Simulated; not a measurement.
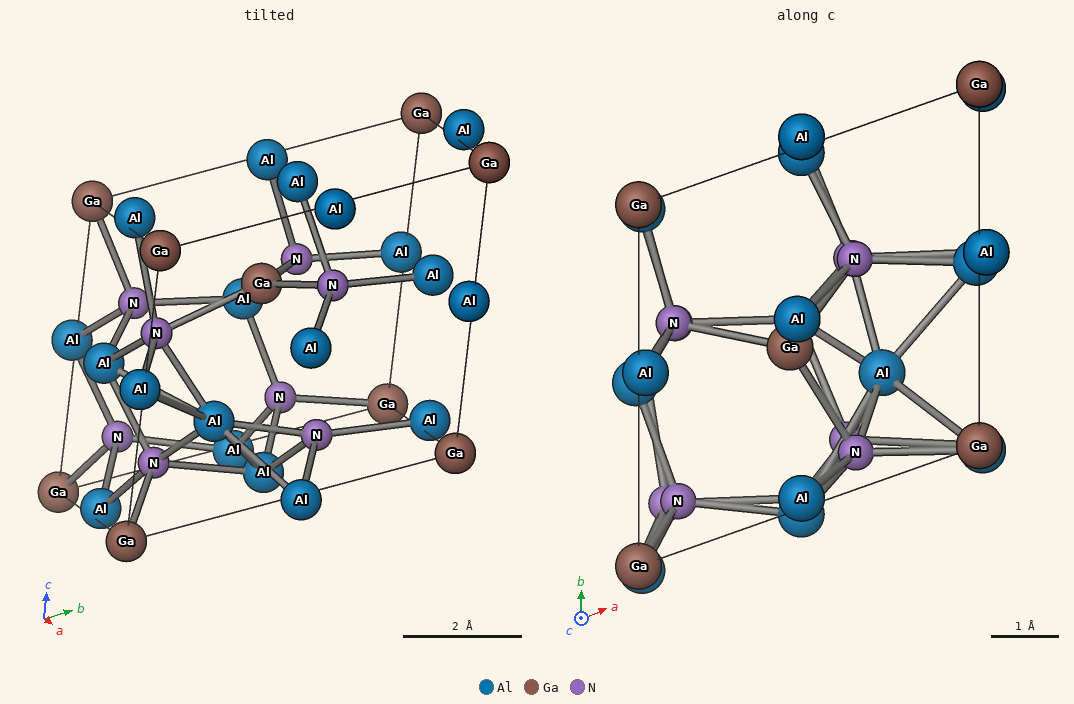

Drawn in the ball-and-stick manner and seen slightly off an axis and along the c axis. One simulation cell is framed, with atoms on its boundary repeated. Cell: a = 6.277 Å, b = 6.277 Å, c = 6.277 Å, α = 60.00°, β = 60.00°, γ = 60.00°.

The solid is Al7Ga2N8. The cell has 17 atoms, namely 7 Al, 2 Ga, 8 N. The bonds build a three-dimensional framework.

The initial geometry was a structure listed in the Materials Project, repeated into a supercell with a point defect put in. Later steps of the study changed the cell or its atoms. The atoms were relaxed in a fixed cell with DFT PBE, scalar-relativistic, plane waves, PAW.

Cost: the PBE relaxation behind this (17 atoms in its input) took 75 s of wall time on 4 threads of Arm Neoverse V1, with a peak memory of 0.69 GiB. The host was shared, so the time is rough. The program was a development build.
